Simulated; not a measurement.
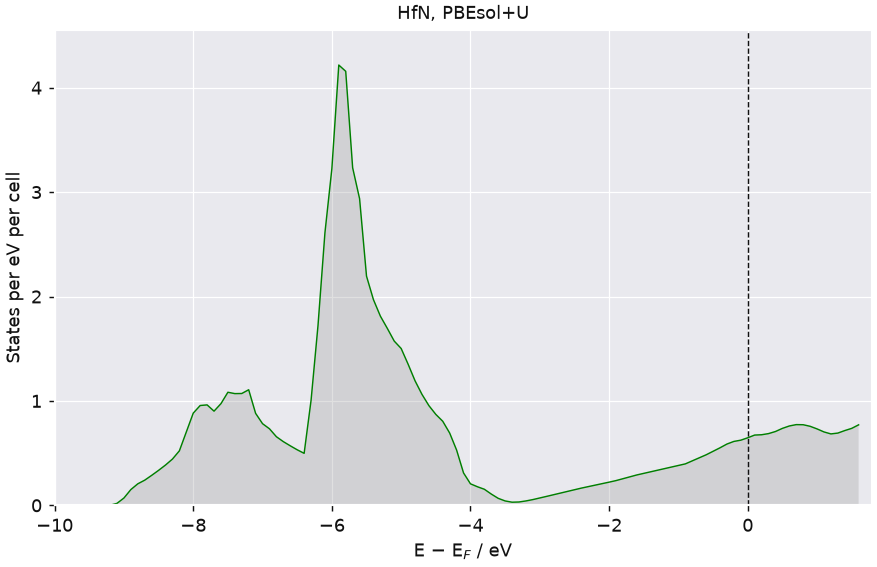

Density of states. Energies are counted from the Fermi level.

Structure: rocksalt HfN, space group Fm-3m (No. 225), 2 atoms in the primitive cell; cubic a = 4.512 Å.

Level of theory: PBEsol, Hf d U = 4 eV, all-electron LAPW, no spin polarisation, no spin-orbit coupling, 10×10×10 k mesh in the self-consistent step, Fermi-Dirac smearing of 0.05 eV.

**What is the density of states at the Fermi level?**

It is a metal. The density of states at the Fermi level is about 0.65 per eV and cell (mean within 0.25 eV), or 0.32 per atom.

The density of states comes from the program's own step for it, whose mesh and broadening can differ from those of the self-consistent step. U is the effective U less J, on atomic orbitals that reach past the spheres. U without spin polarisation on a metal has little footing. Spin-orbit coupling is left out, which matters for Hf. The k mesh is thin for a metal, so its Fermi level is uncertain. The cell is at 4 GPa in this functional.

The run behind this (2 atoms in its input) took 13 s (wall time) on one thread of Intel Xeon Platinum 8488C (Sapphire Rapids), with a peak memory of 0.41 GiB. The host was shared, so the time is rough. The program was a development build.
